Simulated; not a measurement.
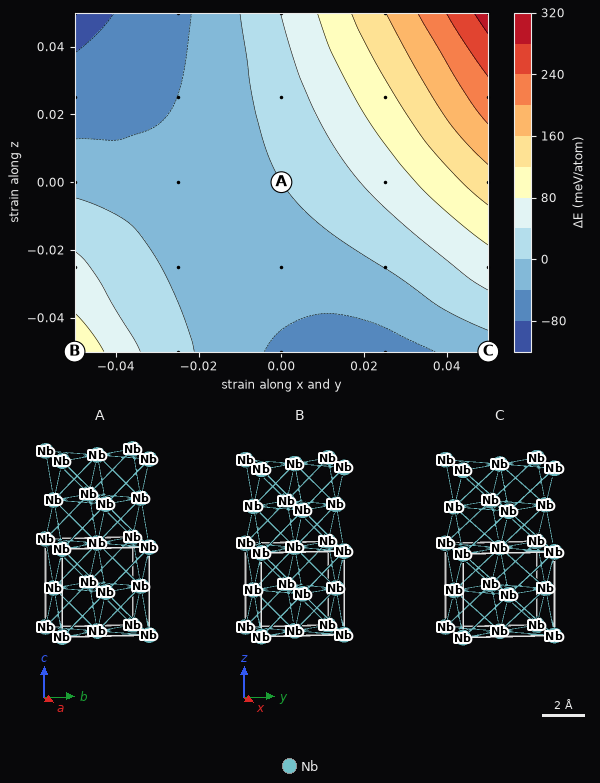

A crystal of Nb (Fm-3m): the cell is strained equally along x and y and separately along z, with the atoms kept at their fractional coordinates. x, y and z are the Cartesian axes of the input. The map is interpolated between the computed points (dots). The lettered frames are marked on it. The picture is a ball-and-stick view of the conventional cell (4 times the calculation's cell), repeated 1 × 1 × 2 with one cell outlined, seen slightly off an axis. Lengths and directions refer to the drawn axes.

All numbers below come from DFT PBEsol, scalar-relativistic, plane waves, PAW. (plane-wave cutoff 420 eV; k-point mesh 20 × 20 × 20; occupations gaussian; smearing width 0.15 eV; no spin polarisation). Energies (free energies at the smearing named) are counted from the cell as listed in its source, which wasn't relaxed.

What does the map show?

In pairs of (strain along x and y; strain along z): the lowest computed point lies at (−0.050, 0.050) (−99 meV/atom), the highest at (0.050, 0.050) (300 meV/atom). It lies on the edge of the grid, so the true minimum may be outside the range scanned. The pressure runs from −23.2 GPa at (0.050, 0.050) to 23.6 GPa at (−0.050, −0.050). The frames lie at A (0.000, 0.000): 0 meV/atom, B (−0.050, −0.050): 112 meV/atom, C (0.050, −0.050): −21 meV/atom.

Time and hardware: 25 of the runs behind this (PBEsol single point) took 1.8 to 7.5 s of wall time each (median 5.1 s), on one thread of Arm Neoverse V1 or Arm Neoverse V2. Launch command: `dft run input.yaml --threads 1 --pin off --max-ram 2560MiB --backend cpu --events-out ev --progress --plain --runs-dir out`. The hosts were shared, and the program was a development build.
